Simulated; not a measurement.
System: a slab cut from AlAs (slab content Al₉As₁₀), space group F-43m (No. 216).

The given structure:
```yaml
crystal:
  lattice:
    - [0.00000, 2.83730, 2.83730]
    - [2.83730, 0.00000, 2.83730]
    - [2.83730, 2.83730, 0.00000]
  atoms:
    - { symbol: Al, position: [0.00000, 0.00000, 0.00000] }
    - { symbol: As, position: [0.75000, 0.75000, 0.75000] }
```

Input of one of the runs behind the figure:
```
crystal:
  lattice:
    - [5.6745964864, 0.0, 0.0]
    - [-2.8372982432, 6.3443917443, 0.0]
    - [0.0, 0.0, 26.4199051397]
  atoms:
    - { symbol: As, position: [0.1, 0.7, 0.2838768709] }
    - { symbol: Al, position: [0.7, 0.4, 0.3078905519] }
    - { symbol: As, position: [0.8, 0.1, 0.3319042329] }
    - { symbol: Al, position: [0.4, 0.8, 0.3559179139] }
    - { symbol: As, position: [0.5, 0.5, 0.3799315949] }
    - { symbol: Al, position: [0.1, 0.2, 0.4039452759] }
    - { symbol: As, position: [0.2, 0.9, 0.427958957] }
    - { symbol: Al, position: [0.8, 0.6, 0.451972638] }
    - { symbol: As, position: [0.9, 0.3, 0.475986319] }
    - { symbol: Al, position: [0.5, 0.0, 0.5] }
    - { symbol: As, position: [0.6, 0.7, 0.524013681] }
    - { symbol: Al, position: [0.2, 0.4, 0.548027362] }
    - { symbol: As, position: [0.3, 0.1, 0.572041043] }
    - { symbol: Al, position: [0.9, 0.8, 0.5960547241] }
    - { symbol: As, position: [0.0, 0.5, 0.6200684051] }
    - { symbol: Al, position: [0.6, 0.2, 0.6440820861] }
    - { symbol: As, position: [0.7, 0.9, 0.6680957671] }
    - { symbol: Al, position: [0.3, 0.6, 0.6921094481] }
    - { symbol: As, position: [0.4, 0.3, 0.7161231291] }
basis:
  ecutwfc: 420
kpoints:
  mp_grid: { grid: [5, 4, 1] }
hamiltonian:
  xc: pbesol
scf:
  occupations: { method: gaussian, width: 0.05 }
output:
  forces: true
  eigenvalues: true
  write_density: true
  write_potential: true
  elf: true
  volumetric_format: npy
relax:
  adjacent_minimum: "off"
  f_tol: 0.02
  max_steps: 60
efield:
  axis: 3
  dipole_correction: true
  ramp_width: 0.04
```

Launched with:
```bash
dft run input.yaml --threads 2 --pin off --max-ram 5120MiB --backend cpu --events-out ev --progress --plain --runs-dir out
```

How it was computed, with an electronic-structure code: spacing and rumpling of the atomic planes of a slab cut from the relaxed bulk cell along the Miller plane (conventional indices), bottom to top, after all atoms relax, plane waves with PAW datasets, Γ-centred k mesh. Level: PBEsol, no spin polarisation.

- space group in which the indices count: 216
- Miller index h: 2
- Miller index k: 1
- Miller index l: 0
- top plane: As
- bottom plane: As
- planes: 19
- surface cell: (1, 1)
- slab thickness as cut: 11.42 Å
- vacuum: 15 Å
- surface area: 36 Å²
- surface a: 5.675 Å
- surface b: 6.95 Å
- surface angle: 114.1 °
- slab atoms: 19
- wave cutoff: 420 eV
- k mesh: 5×4×1
- occupations: Gaussian
- smearing width: 0.05 eV
- boundary: dipole corrected

Describe the result: the spacing change of each pair of planes. The cases: 1–2; 2–3; 3–4; 4–5; 5–6; 6–7; 7–8; 8–9; 9–10; 10–11; 11–12; 12–13; 13–14; 14–15; 15–16; 16–17; 17–18; 18–19.

The least value, −0.619 Å, is that of 17–18, and the largest, 0.324 Å, that of 1–2. In rising order: 17–18 (−0.619), 2–3 (−0.618), 12–13 (−0.053), 7–8 (−0.052), 8–9 (−0.035), 11–12 (−0.035), 5–6 (0.016), 14–15 (0.018), 10–11 (0.043), 9–10 (0.045), 15–16 (0.052), 4–5 (0.058), 6–7 (0.064), 13–14 (0.068), 3–4 (0.077), 16–17 (0.083), 18–19 (0.321), 1–2 (0.324), in Å. The spacing to next, in Å, is 0.959 for 1–2, 0.016 for 2–3, 0.712 for 3–4, 0.692 for 4–5, 0.651 for 5–6, 0.698 for 6–7, 0.583 for 7–8, 0.600 for 8–9, 0.679 for 9–10, 0.678 for 10–11, 0.600 for 11–12, 0.581 for 12–13, 0.702 for 13–14, 0.653 for 14–15, 0.686 for 15–16, 0.717 for 16–17, 0.016 for 17–18 and 0.956 for 18–19. The content of the two planes is As and Al for 1–2, Al and As for 2–3, As and Al for 3–4, Al and As for 4–5, As and Al for 5–6, Al and As for 6–7, As and Al for 7–8, Al and As for 8–9, As and Al for 9–10, Al and As for 10–11, As and Al for 11–12, Al and As for 12–13, As and Al for 13–14, Al and As for 14–15, As and Al for 15–16, Al and As for 16–17, As and Al for 17–18 and Al and As for 18–19.

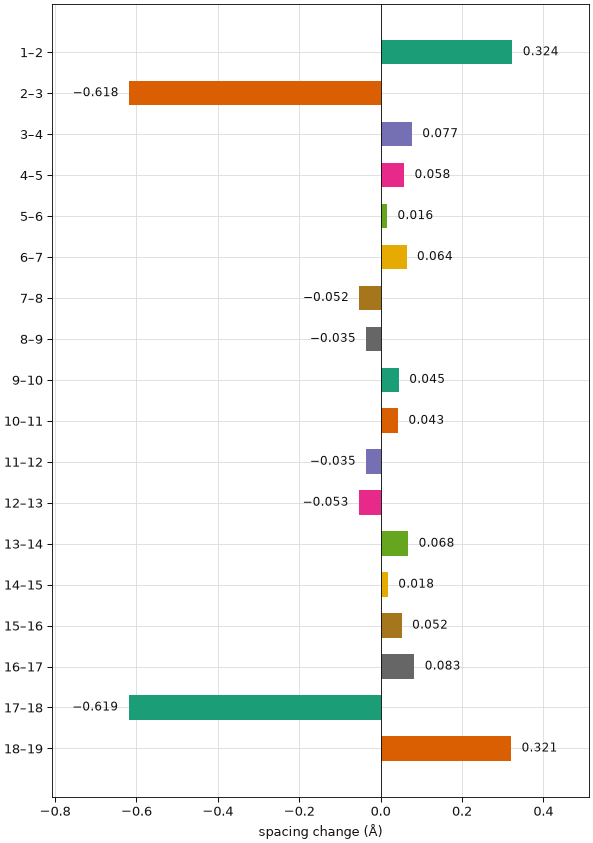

Note: polar or open-shell cut of an insulator, not reconstructed; the slab's middle relaxes too; xc potential rough in thin density.

Wall time of the runs with 19 atoms in the input, where recorded: PBEsol single point, 27 s; PBEsol relaxation, 3.3 min. They ran on 2 threads of AMD EPYC 9R45 (Zen 5). Each time covers all that its run computed. The hosts were shared, so the times are rough. The program was a development build.
